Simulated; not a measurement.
# HfCo: 7 runs along one coordinate

System: HfCo (2 atoms in the cell).
Method: Kohn-Sham DFT of a periodic cell, PBE, built-in PAW, spin-polarised.

The 7 runs differ only in the geometry, by an even scaling of the cell at fixed fractional positions. The structure derives from an entry of the Crystallography Open Database.

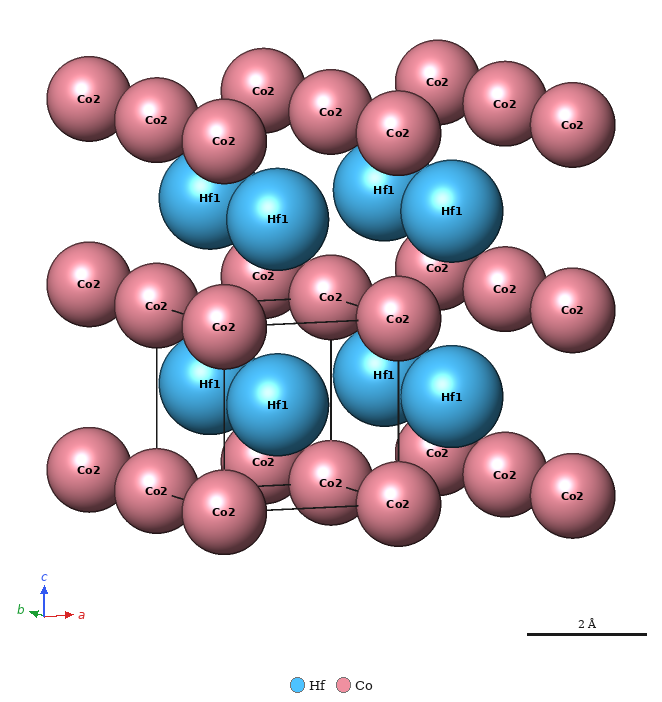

Figure 1. The structure of run 4 (spheres-only view of the cell of the calculation, repeated 2 × 2 × 2, seen slightly off an axis; atoms are numbered from 1 in the order of the input).

## Input of run 4
```yaml
crystal:
  lattice:
    - [3.164, 0.0, 0.0]
    - [0.0, 3.164, 0.0]
    - [0.0, 0.0, 3.164]
  atoms:
    - { symbol: Hf, position: [0.5, 0.5, 0.5] }
    - { symbol: Co, position: [0.0, 0.0, 0.0], spin: 2.0 }
hamiltonian:
  xc: pbe
  pseudopotentials: { kind: paw }
magnetization:
  spin_polarized: true
kpoints:
  mp_grid: { grid: [8, 8, 8] }
scf:
  occupations: { method: fermi_dirac, width: 0.05 }
output:
  forces: true
  stress: true
  eigenvalues: true
```

Command:
```bash
dft run input.yaml --threads 2 --pin off --max-ram 5120MiB --backend cpu --events-out ev --progress --plain --runs-dir out
```

Run 2 differs from it as follows:
```diff
-    - [3.164, 0.0, 0.0]
-    - [0.0, 3.164, 0.0]
-    - [0.0, 0.0, 3.164]
+    - [3.1212380013, 0.0, 0.0]
+    - [0.0, 3.1212380013, 0.0]
+    - [0.0, 0.0, 3.1212380013]
```

## Results, with one run withheld

| run | volume per atom (Å³) | free energy per atom, from the lowest run given (meV) | pressure (GPa) |
| --- | --- | --- | --- |
| 1 | 14.887 | 36.73 | 11.99 |
| 2 | 15.204 | ? | ? |
| 3 | 15.520 | 5.10 | 4.27 |
| 4 | 15.837 | 0.00 | 0.95 |
| 5 | 16.154 | 1.14 | −2.05 |
| 6 | 16.471 | 7.93 | −4.77 |
| 7 | 16.787 | 19.83 | −7.23 |

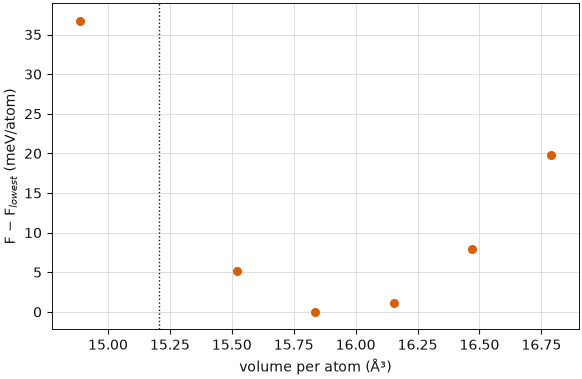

Figure 2. Free energy per atom of the runs given; the dotted line marks run 2.

Estimate the energy of run 2 from the others.

A cubic polynomial in V^(−2/3) (the Birch–Murnaghan form), fitted to the 6 runs given, misses them by at most 0.01 meV per atom. With x = V^(−2/3) − 0.15800 Å⁻², it reads F = −0.289 + 103.04 x + 6.9087e+05 x² + 18237 x³ (meV per atom). At run 2 it gives 17.08 meV per atom, and the run itself gives 17.10. The slope of the fit gives a pressure −dF/dV of 7.93 GPa there, and the run prints 7.94 GPa. The fit has its minimum at 15.934 Å³ per atom, where V d²F/dV² gives 154 GPa: the bulk modulus at this level, since symmetry fixes the shape and the positions.

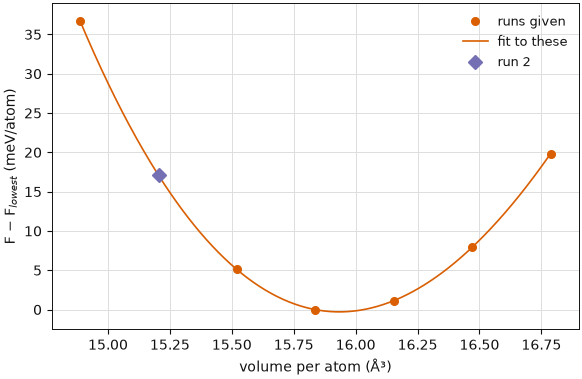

Figure 3. The fit and the withheld run.

## Output, shortened to warnings, some set-up lines, iterations and results (run 2)
```
Basis set: ecut = 420 eV, 619 PW (Γ), exchange–correlation on 48×48×48 points (8 copies of the dense FFT grid, shifted against one another)
Symmetry: 48 space group operations
k-points: 35 of 512
Initial density: superposition of atomic densities (chi_scale 0.1, normalization cell)
[...]
SCF iter   1: F=—  HF=-20847.677713 eV  |F-HF|=—  |Δ(HF+E_count)|=         —  Δρ=8.70e-2 (↑8.70e-2 ↓4.95e-2)  dr2=9.78e-1  dr2_m=1.04e0  M=0.993 μB ∫|m|=1.334 μB  β_m=0.30  …
SCF iter   2: F=—  HF=-20847.455320 eV  |F-HF|=—  |Δ(HF+E_count)|=   2.22e-1  Δρ=5.81e-2 (↑4.21e-2 ↓5.81e-2)  dr2=6.51e-1  dr2_m=6.02e-1  M=0.950 μB ∫|m|=1.276 μB  β_m=0.54  …
SCF iter   3: F=—  HF=-20848.043318 eV  |F-HF|=—  |Δ(HF+E_count)|=   5.88e-1  Δρ=4.17e-2 (↑2.07e-2 ↓4.17e-2)  dr2=6.07e-1  dr2_m=2.18e-1  M=0.902 μB ∫|m|=1.189 μB  β_m=0.77  …
SCF iter   4: F=—  HF=-20848.267102 eV  |F-HF|=—  |Δ(HF+E_count)|=   2.24e-1  Δρ=1.58e-2 (↑8.81e-3 ↓1.58e-2)  dr2=2.14e-1  dr2_m=4.07e-3  M=0.826 μB ∫|m|=1.033 μB  β_m=0.79  …
SCF iter   5: F=—  HF=-20848.223748 eV  |F-HF|=—  |Δ(HF+E_count)|=   4.34e-2  Δρ=2.26e-2 (↑9.44e-3 ↓2.26e-2)  dr2=1.96e-1  dr2_m=1.33e-2  M=0.899 μB ∫|m|=1.084 μB  β_m=0.89  …
[... 5 lines ...]
SCF iter  11: F=—  HF=-20848.253954 eV  |F-HF|=—  |Δ(HF+E_count)|=   1.24e-6  Δρ=1.68e-4 (↑6.70e-5 ↓1.68e-4)  dr2=1.15e-5  dr2_m=7.72e-7  M=0.914 μB ∫|m|=1.141 μB  β_m=0.54  …
SCF iter  12: F=—  HF=-20848.253954 eV  |F-HF|=—  |Δ(HF+E_count)|=   5.91e-7  Δρ=5.41e-5 (↑1.47e-5 ↓5.41e-5)  dr2=9.67e-7  dr2_m=1.17e-7  M=0.914 μB ∫|m|=1.141 μB  β_m=0.77  …
SCF iter  13: F=—  HF=-20848.253954 eV  |F-HF|=—  |Δ(HF+E_count)|=   1.90e-8  Δρ=8.56e-6 (↑4.48e-6 ↓8.56e-6)  dr2=3.84e-8  dr2_m=1.24e-9  M=0.914 μB ∫|m|=1.141 μB  β_m=0.89  …
SCF iter  14: F=-20848.253954 eV  HF=-20848.253954 eV  |F-HF|=3.86e-9  |Δ(HF+E_count)|=   2.04e-9  Δρ=3.06e-6 (↑1.09e-6 ↓3.06e-6)  dr2=4.62e-9  dr2_m=2.85e-10  M=0.914 μB …
SCF 1 converged in 14 iterations: F = -20848.253954 eV  dr2 = 4.62e-9
SCF converged after 14 iterations
Magnetization: 0.9141 μB (21.9570 up, 21.0430 down)
Absolute magnetization: 1.1411 μB (∫|ρ↑−ρ↓|, with the PAW one-centre terms)
Spin contamination: 0.0603 ħ² per cell (⟨S²⟩ above its minimum at these occupations)
Per-site moments (μB) at R_I (Å): [(-0.039708502828847546, 1.1150169526580564), (1.0200948035819197, 1.1150169526580564)]
Free energy (F): -20848.253954 eV
Harris-Foulkes:  -20848.253954 eV  (|F-HF|=3.86e-9)
Internal energy: -20848.244366 eV  (E = F + TS)
E sigma→0 (E₀):  -20848.249160 eV
Entropy (-TS):   -0.009587 eV (-4.794 meV/atom)
Fermi energy:    21.578046 eV
--- Per-component energies (eV) ---
  E_band       = -116.762413
  E_kinetic    = 883.649653
  E_local      = -7504.758792  (includes V_loc(G=0)·N_el)
  E_nonlocal   = -789.456797
  E_hartree    = 3419.943868
  E_xc         = -461.106979
  E_vxc        = -473.986961  (∫ρ·V_xc dr)
  E_paw        = -8445.473584  (= ΣΔE_a)
  E_vpaw       = 927.906089  (= ΣTr[D̂ρ^β])
  E_aug_tail   = 0.000108  (compensation charges beyond the density's cutoff)
  E_ewald      = -7951.041842
  E_smearing   = -0.009587  (= −TS)
  E_closure    = 0.000000  (closes the sum)
  Σ components = -20848.253954   (vs F -20848.253954, Δ=0.00e0)
--- Forces (eV/Å), atoms counted from 1 ---
  atom   1  Hf     0.00000000    -0.00000000    -0.00000000
  atom   2  Co    -0.00000000     0.00000000     0.00000000
  max |Σ_I F_I| component: 6.34e-29 eV/Å
--- Stress (GPa, compression-positive) ---
        7.942166       0.000000       0.000000
        0.000000       7.942166       0.000000
        0.000000       0.000000       7.942166
  P = ⅓ Tr σ = 7.9422 GPa (79.422 kbar)
```

Notes: Spin–orbit coupling is left out, which matters for Hf.

Cost: 7 timed runs behind this (PBE single point; inputs of 2 atoms) took 2 to 2.8 s of wall time each (median 2.4 s), on 2 threads of Intel Xeon 6975P-C (Granite Rapids). The hosts were shared, and the program was a development build.
